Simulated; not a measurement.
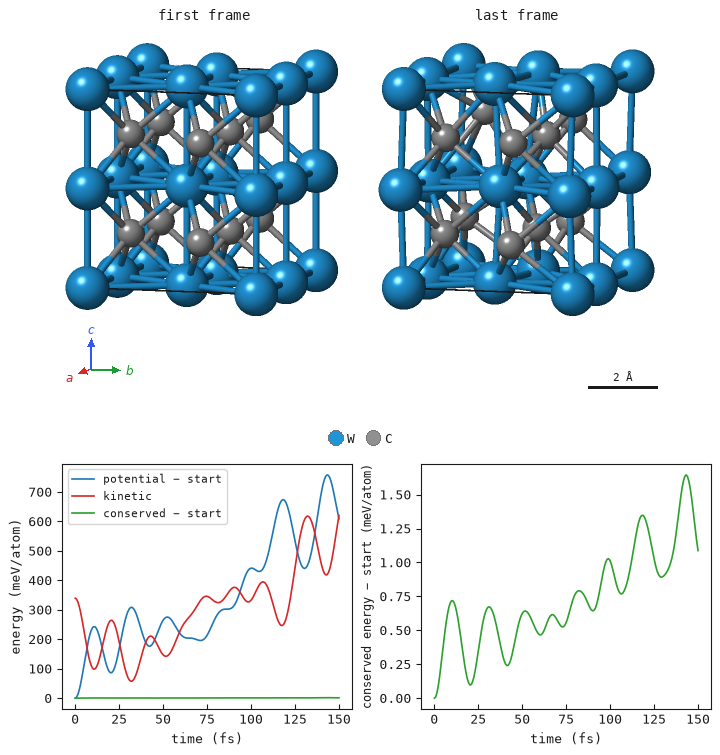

Molecular dynamics of a 16-atom cell of WC (set up in P-6m2), 150 fs long. The cell was cut from the crystal with space group P-6m2. The picture is a ball-and-stick view of the simulation cell, seen slightly off an axis. Bonds to atoms that aren't drawn are left out.

Method: DFT r2SCAN, scalar-relativistic, plane waves, PAW. Set-up: plane-wave cutoff 150 eV; k-point mesh 3 × 3 × 3; Fermi-Dirac smearing 0.24 eV; low-accuracy preset; volume 1.15 times that of the reference cell; Nosé-Hoover thermostat (NVT); set temperature 2800 K; time step 0.75 fs; thermostat time 50.0 fs.

How well is the energy conserved, and can the run be trusted?

Answer. The conserved quantity stays between 0 and 1.6 meV per atom of its start. A straight-line fit has a slope that amounts to +1.1 meV per atom over 150 fs (0.4 % of the mean kinetic energy), its mean offset in the second half is 0.3 %, and the ripple about the line is 0.1 % of the kinetic energy's fluctuation. With a drift under 2 % and a ripple under 7 %, the integration is accurate. The plane-wave cutoff is below what these potentials need, so energies and forces are off. The mean temperature in the second half is 3316 K (standard deviation 841 K). The temperature is still climbing (1850 K in the second quarter, 3735 K in the last), so the run isn't equilibrated. The potential energy still changes at the end, so equilibrium isn't shown. The potential energy in the second half lies on average 486 meV per atom above the first frame.

Limits of the set-up: the k-point mesh may be coarse for a cell with partly filled bands; the cutoff lies below the recommended one; the program's low-accuracy preset was used.

Cost: 5.9 min on 4 threads of Arm Neoverse V2 (shared host), peak memory 0.43 GiB.

PAW datasets: the set soft_1.
